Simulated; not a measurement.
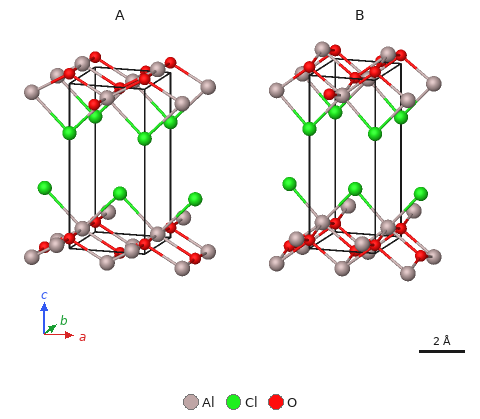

Two geometries of a crystal of AlClO (set up in Pmmn) (coarse preliminary run), drawn at one scale. One is the start of a relaxation, the other its converged end. Style: ball-and-stick. Shown: the cell of the calculation, slightly off an axis.

Method: DFT r2SCAN, scalar-relativistic, plane waves, PAW. (plane-wave cutoff 500 eV; k-point mesh 6 × 6 × 4; occupations gaussian; smearing width 0.1 eV; no spin polarisation; cell and atoms relaxed; force threshold 0.05 eV/Å; at most 80 steps)

> Which one is relaxed?

Structure B is the relaxed one. The largest moves relative to the cell, 0.26 Å, are those of Al atoms. Largest moves by element: Al 0.26 Å, O 0.10 Å, Cl 0.08 Å. Cell: a 3.610 → 3.150 Å (−12.7 %), b unchanged at 3.620 Å, c 7.670 → 8.057 Å (+5.0 %). Volume −8.3 %. Near-neighbour distances that change, for instance: Al–Cl 2.524 → 2.299 Å, Al–O 2.062 → 1.983 Å, Al–O 1.812 → 1.862 Å. Bond angles that change, for instance: O–Al–O 175.1° → 152.8°, Al–O–Al 175.1° → 152.8°, O–Al–O 122.2° → 105.1°. The space group stays Pmmn (No. 59). After 6 accepted moves (7 points after the start) the energy has fallen by 320 meV per atom. Largest force component: 2.9 eV/Å at the start, 0.0096 eV/Å at the end. Pressure: −5.44 GPa at the start and −0.03 GPa at the end. The SCF was repeated once at an unchanged geometry on a basis and grid sized afresh for the cell, which shifted the energy by 0.3 meV per atom at most. The run took 2.4 min on 1 thread of Arm Neoverse V1, with other jobs on the host, peak memory 0.59 GiB.
